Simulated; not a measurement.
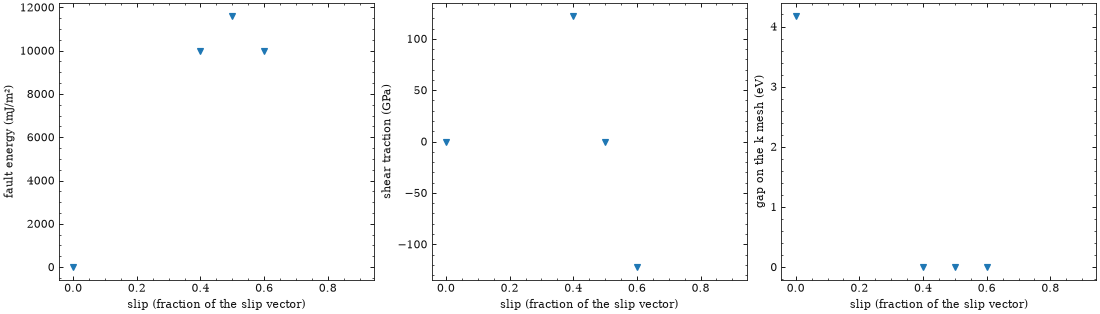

The plot gives the computed fault energy, shear traction and gap on the k mesh against slip for C, space group Fd-3m (No. 227).

Structure:
```yaml
crystal:
  lattice:
    - [1.78574, -1.78574, 0.00000]
    - [1.78574, 0.00000, -1.78574]
    - [7.14295, 7.14295, 7.14295]
  atoms:
    - { symbol: C, position: [0.66667, 0.66667, 0.27087] }
    - { symbol: C, position: [0.00000, 0.00000, 0.10420] }
    - { symbol: C, position: [0.33333, 0.33333, 0.43753] }
    - { symbol: C, position: [0.66667, 0.66667, 0.77087] }
    - { symbol: C, position: [0.00000, 0.00000, 0.60420] }
    - { symbol: C, position: [0.33333, 0.33333, 0.93753] }
    - { symbol: C, position: [0.66667, 0.66667, 0.39587] }
    - { symbol: C, position: [0.00000, 0.00000, 0.22920] }
    - { symbol: C, position: [0.33333, 0.33333, 0.56253] }
    - { symbol: C, position: [0.66667, 0.66667, 0.89587] }
    - { symbol: C, position: [0.00000, 0.00000, 0.72920] }
    - { symbol: C, position: [0.33333, 0.33333, 0.06253] }
```

Calculation: rigid slide of a crystal across a plane by tilting cell vector c, one fault a cell, unrelaxed, by plane-wave density functional theory with PAW datasets, free energies less that of the undisturbed cell; scalar-relativistic. Level: PBE, no spin polarisation.

```
          setting                                       value
      wave cutoff                                      420 eV
           k mesh                                     10×10×2
      occupations                                    Gaussian
   smearing width                                     0.05 eV
          k shift                      (0, 0, 0) (mesh steps)
            start                                     relaxed
height of the cut               0 (fraction of cell vector c)
      slip vector  (1, 0) (multiples of cell vectors a and b)
```

The points at slip 0.6, 0.7, 0.8 and 0.9 follow from computed ones by symmetry.

The points at slip 0.1, 0.2, 0.3, 0.7, 0.8 and 0.9 are left out of the plot. What values does the calculation give there?

```csv
slip (fraction of the slip vector),fault energy (mJ/m²),shear traction (GPa),gap on the k mesh (eV)
0.1,755.0,60,3.645
0.2,2964.7,114,2.634
0.3,6339.1,149,1.031
0.7,6339.1,-149,1.031
0.8,2964.7,-114,2.634
0.9,755.0,-60,3.645
```

Limits of the calculation: gap closes along the scan on a mesh chosen for the insulator.

Time and hardware: 6 of the runs behind this (PBE single point; inputs of 12 atoms) took 0.98 to 5.4 s of wall time each (median 3.1 s), on 2 threads of Intel Xeon 6975P-C (Granite Rapids). Launch command: `dft run input.yaml --threads 2 --pin off --max-ram 5120MiB --backend cpu --events-out ev --progress --plain --runs-dir out`. The hosts were shared, and the program was a development build.
